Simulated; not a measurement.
**Single-point calculation, with input and output: Li₂O**

Li₂O (Fm-3m, 3 atoms in the cell), computed with DFT PBEsol, scalar-relativistic, plane waves, PAW, no spin polarisation.

The structure derives from an entry of the Crystallography Open Database. It belongs to a series of runs on one base structure; here: volume 8.185 Å³/atom.

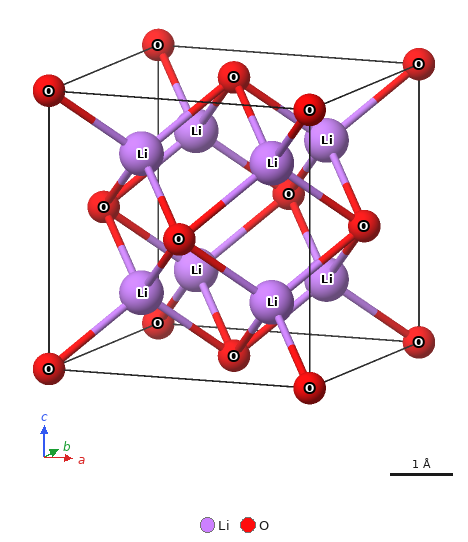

Figure 1. The structure (ball-and-stick view of the cell 4 times as large as that of the calculation, set on its symmetry axes, seen slightly off an axis). An atom can appear more than once, as a periodic image. Near neighbours in the periodic cell (some may lie outside the picture): Li has 4 O at 2.00 Å; O has 8 Li at 2.00 Å.

## Input
```yaml
crystal:
  lattice:
    - [0.0, 2.3069639272, 2.3069639272]
    - [2.3069639272, 0.0, 2.3069639272]
    - [2.3069639272, 2.3069639272, 0.0]
  atoms:
    - { symbol: Li, position: [0.25, 0.25, 0.25] }
    - { symbol: Li, position: [0.75, 0.75, 0.75] }
    - { symbol: O, position: [0.0, 0.0, 0.0] }
basis:
  ecutwfc: 420
  ecutrho_ratio: 4
kpoints:
  mp_grid: { grid: [12, 12, 12] }
hamiltonian:
  xc: pbesol
scf:
  occupations: { method: gaussian, width: 0.05 }
output:
  forces: true
  stress: true
  eigenvalues: true
```

Run on 4 threads of Arm Neoverse V2, 24 GiB of memory available, shared host.

Launched with:
```bash
dft run input.yaml --threads 4 --pin off --max-ram 7168MiB --backend cpu --events-out ev --progress --plain --runs-dir out
```

## What the program printed
```
Engine: dft, aarch64-unknown-linux-gnu
Pseudopotentials: kind: paw
Pseudopotential: Li, paw, valence charge 3, recommended cutoff 420 eV (normal), Li.paw
Pseudopotential: O, paw, valence charge 6, recommended cutoff 420 eV (normal), O.paw
Functional definition: PBEsol
  exchange = pbesol_x
  correlation = pbesol_c
Crystal: 3 atoms, lattice volume = 24.556 Å³
Basis set: ecut = 420 eV, 531 PW (Γ), exchange–correlation on 48×48×48 points (8 copies of the dense FFT grid, shifted against one another)
Bands: 10, of which v1, the nominal top of the filled ones, is band 6 counted from 1 (5 counted from 0)
Symmetry: 48 space group operations
Space group: Fm-3m (ITA 225), of the structure as read, at distance tolerance 2.9e-5 Å
k-points: 72 of 1728
Non-local potential: Li, projectors of the file, l = 0: 3, l = 1: 2, l = 2: 1
Non-local potential: O, projectors of the file, l = 0: 2, l = 1: 2, l = 2: 1
PAW form: soft (Blöchl's): semilocal exchange-correlation on the pseudo side does not see the compensation charge
PAW frozen core: O, regenerated for the run's functional, and the local potential with it (the file was generated under x = pbe(κ = 0.804, μ = 0.2195149727645171), c = pbe(β = 0.06672455060314922))
PAW one-centre angular grid: Li, 110 points (default); XC on 64 Gauss nodes
PAW one-centre angular grid: O, 110 points (default); XC on 64 Gauss nodes
Initial density: superposition of atomic densities (neutral atoms: chi_scale 0, normalization atom), corrected by the library's trained network
Initial wavefunctions: pseudopotential atomic-orbital guess
Functional: x = pbesol(κ = 0.804, μ = 0.12345679012345678), c = pbesol(β = 0.046)
SCF iter   1: F=—  HF=-969.888736 eV  |F-HF|=—  |Δ(HF+E_count)|=         —  Δρ=1.30e-2  dr2=3.53e-2  ethr=1.77e-3  ⟨swp⟩=4.9  Hψ=4018  notcnv=0
preconditioner: auto → none  [insulator: Δε(μ)=4.655 eV  Ē_g=15.708 eV  σ=0.050 eV  W_gap=1.00  n_scr=8 (ndim 8)  ℏωp=21.2 eV  f_vac=0.000  D(μ)=0.00/eV (n_scr^D=0)  ε∞_Penn≈2.8]
SCF iter   2: F=—  HF=-969.878847 eV  |F-HF|=—  |Δ(HF+E_count)|=   9.89e-3  Δρ=4.18e-3  dr2=4.39e-3  ethr=2.94e-4  ⟨swp⟩=2.0  Hψ=1536  notcnv=0
SCF iter   3: F=—  HF=-969.877688 eV  |F-HF|=—  |Δ(HF+E_count)|=   1.16e-3  Δρ=6.04e-4  dr2=3.11e-5  ethr=3.66e-5  ⟨swp⟩=2.5  Hψ=1043  notcnv=0
SCF iter   4: F=—  HF=-969.877680 eV  |F-HF|=—  |Δ(HF+E_count)|=   8.21e-6  Δρ=1.85e-4  dr2=6.52e-6  ethr=2.59e-7  ⟨swp⟩=2.2  Hψ=974  notcnv=0
iter 5 did not close the SCF: its close was put off for the readings that it lacked (scf_convergence_deferred on its scf_iter line)
SCF iter   5: F=-969.877678 eV  HF=-969.877678 eV  |F-HF|=4.78e-9  |Δ(HF+E_count)|=   1.67e-6  Δρ=7.25e-6  dr2=1.11e-8  ethr=5.43e-8  ⟨swp⟩=2.2  Hψ=950  notcnv=0
SCF iter   6: F=-969.877678 eV  HF=-969.877678 eV  |F-HF|=4.09e-12  |Δ(HF+E_count)|=  3.01e-10  Δρ=1.23e-6  dr2=2.42e-10  ethr=9.28e-11  ⟨swp⟩=1.6  Hψ=2102  notcnv=0
SCF 1 converged in 6 iterations: F = -969.877678 eV  dr2 = 2.42e-10
  greatest PAW one-centre occupation: 1.000 electrons in one spin orbital (limit 2), on the Li atom at site 1 (counted from 0), in its partial waves of l = 0
SCF converged after 6 iterations
Free energy (F): -969.877678 eV
Harris-Foulkes:  -969.877678 eV  (|F-HF|=4.09e-12)
Internal energy: -969.877678 eV  (E = F + TS)
E sigma→0 (E₀):  -969.877678 eV
Fermi energy:    5.255267 eV
--- Per-component energies (eV) ---
  E_band       = -172.014440
  E_kinetic    = 221.814001
  E_local      = -565.296077  (includes V_loc(G=0)·N_el)
  E_nonlocal   = -17.651525
  E_hartree    = 185.934521
  E_xc         = -96.086814
  E_vxc        = -123.719034  (∫ρ·V_xc dr)
  E_paw        = -191.580195  (= ΣΔE_a)
  E_vpaw       = -59.033680  (= ΣTr[D̂ρ^β])
  E_aug_tail   = 0.002612  (compensation charges beyond the density's cutoff)
  E_ewald      = -507.049490
  E_core_change = 0.035288  (= ΣΔE_core)
  E_smearing   = -0.000000  (= −TS)
  E_closure    = -0.000000  (closes the sum)
  Σ components = -969.877678   (vs F -969.877678, Δ=0.00e0)
--- Forces (eV/Å), atoms counted from 1 ---
  atom   1  Li     0.00000000     0.00000000    -0.00000000
  atom   2  Li     0.00000000     0.00000000    -0.00000000
  atom   3  O     -0.00000000     0.00000000    -0.00000000
  max |Σ_I F_I| component: 4.63e-17 eV/Å
--- Stress (GPa, compression-positive) ---
       -1.766784       0.000000       0.000000
        0.000000      -1.766784      -0.000000
        0.000000      -0.000000      -1.766784
  P = ⅓ Tr σ = -1.7668 GPa (-17.668 kbar)
--- Band table (eV; the first three rows and the last of 72) ---
  k-point 0: bands = ["-39.4341", "-39.0813", "-12.5164", "2.8352", "2.8352", "2.8352", "8.0172", "14.6818", "14.6818", "14.6818"]
  k-point 1: bands = ["-39.4270", "-39.0864", "-12.5030", "2.5891", "2.8023", "2.8023", "8.2132", "14.6990", "14.7864", "14.7864"]
  k-point 2: bands = ["-39.4067", "-39.1015", "-12.4654", "1.9807", "2.7123", "2.7123", "8.7250", "14.6816", "15.0175", "15.0175"]
  k-point 71: bands = ["-39.2379", "-39.2379", "-12.2378", "0.9694", "1.3283", "1.3283", "9.8929", "13.1812", "16.8802", "16.8802"]
```

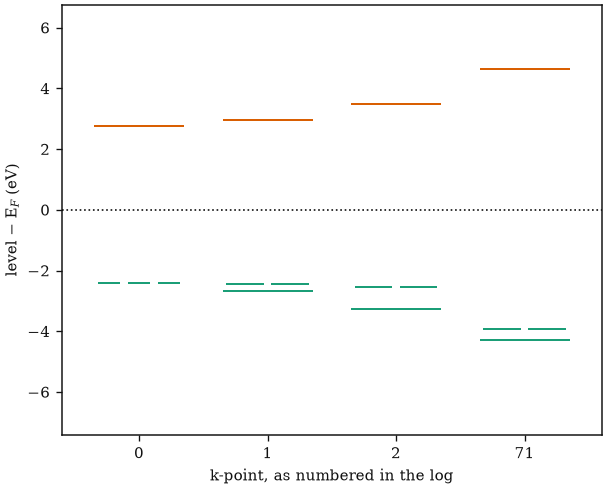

Figure 2. Kohn–Sham levels near the Fermi level (dotted) at the few k-points that the log prints; levels within 0.02 eV of each other stand side by side. Among these points the highest filled and lowest empty levels are 5.18 eV apart; the gap on the full mesh, 4.84 eV, has an edge at a point that isn't printed.

## Summary

| quantity | value |
| --- | --- |
| outcome | converged |
| space group (tolerance 0.01 Å) | Fm-3m (225) |
| electrons treated | 12 |
| free energy | −969.8777 eV |
| Fermi energy | 5.255 eV |
| gap on the k-point mesh | 4.84 eV |
| pressure | −1.77 GPa |
| largest force (length of the vector) | under 0.001 eV/Å |
| peak memory | 0.28 GiB |

The PBEsol single point behind this (3 atoms in its input) needed 0.42 s on 4 threads of Arm Neoverse V2. The machine was shared, so the time is rough. The program was a development build.
